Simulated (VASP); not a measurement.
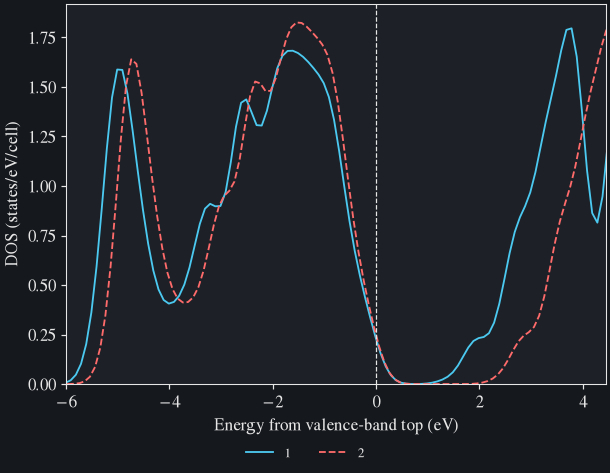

Total densities of states of zincblende AlP, space group F-43m, 2 atoms in the primitive cell (cubic a = 5.471 Å), by two methods on the same cell. The DOS curves are built from the levels of the k mesh with Gaussians 0.55 eV wide, which also blur the band edges; ripples of that width can come from the mesh. Each is counted from its own valence-band top.

Question: Which curve is which? The methods: TB-mBJ, PBEsol.

Answer: 1 is PBEsol; 2 is TB-mBJ. PBEsol gives a gap of 1.45 eV and TB-mBJ gives a gap of 2.42 eV.

Settings. PBEsol: VASP PAW PBE potentials, release 64 (Al, P), no spin polarisation, no spin-orbit coupling, 8×8×8 k mesh, 520 eV cutoff, Gaussian smearing of 0.03 eV (VASP). TB-mBJ: VASP PAW PBE potentials, release 64 (Al, P), no spin polarisation, no spin-orbit coupling, 8×8×8 k mesh, 520 eV cutoff, Gaussian smearing of 0.03 eV (VASP 6.6.1).

Gaps are the smallest over all k points computed. The PAW data sets were made with another functional. The cell was relaxed beforehand with PBEsol. LDA, GGA and most meta-GGA functionals understate gaps. TB-mBJ: this is a model potential built to give gaps, with no total energy.

Wall times with 2 atoms in the input: PBEsol band structure, 42 s; TB-mBJ band structure, 72 s. They ran on one MPI rank of Intel Xeon Platinum 8488C (Sapphire Rapids). Launch command: `mpirun -np 1 vasp_std > vasp.out`. The times give a sense of scale, and aren't a controlled comparison. The hosts were shared with other jobs, which can slow a run.
